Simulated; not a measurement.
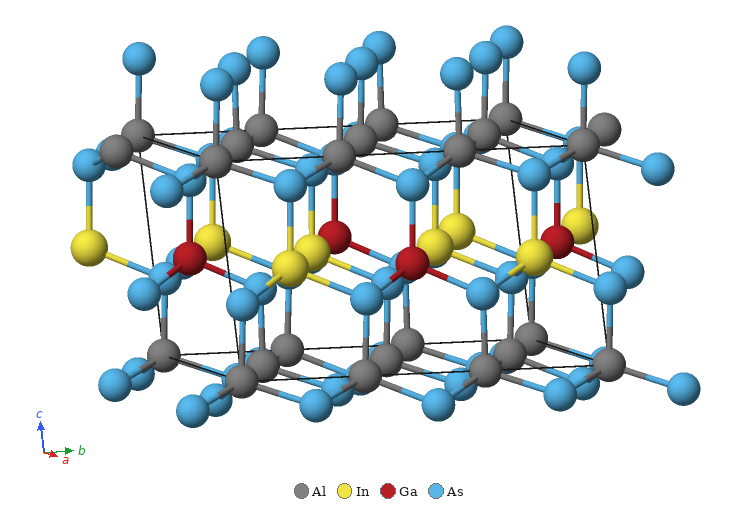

The crystal in a ball-and-stick representation, seen slightly off an axis. The wireframe shows the conventional unit cell. Atoms just outside the outline that bond to atoms inside are added. Cell: a = 7.124 Å, b = 12.342 Å, c = 7.119 Å, α = 90.00°, β = 109.46°, γ = 90.00°.

What structure is drawn here?

- The structure is one of Al$_{3}$In$_{2}$GaAs$_{6}$.
- It is base-centred monoclinic, space group Cm (No. 8).
- The cell has 24 atoms, namely 6 Al, 4 In, 2 Ga, 12 As.
- Each Al atom is coordinated by four As in a tetrahedral arrangement at about 2.5 Å. Each In atom has four As in a tetrahedral arrangement at about 2.6 Å around it. Ga sits among four As in a tetrahedral arrangement at about 2.4 to 2.5 Å.
- Going by the bonds shown, the numbers of neighbours are As 4.
- The bonds build a three-dimensional framework.

Its origin is a structure listed in the Materials Project, with elements exchanged, so it need not be a known form of the compound. A relaxation with the program, DFT r2SCAN, scalar-relativistic, plane waves, PAW gave the geometry drawn.

Run time: the r2SCAN cell relaxation behind this (12 atoms in its input) took 6.1 min on 2 threads of virtual AMD Turin (Zen 5), with a peak memory of 1.8 GiB. Launch command: `dft run input.yaml --threads 2 --pin off --max-ram 5120MiB --backend cpu --events-out ev --progress --plain --runs-dir out`. The host was shared, and the program was a development build.
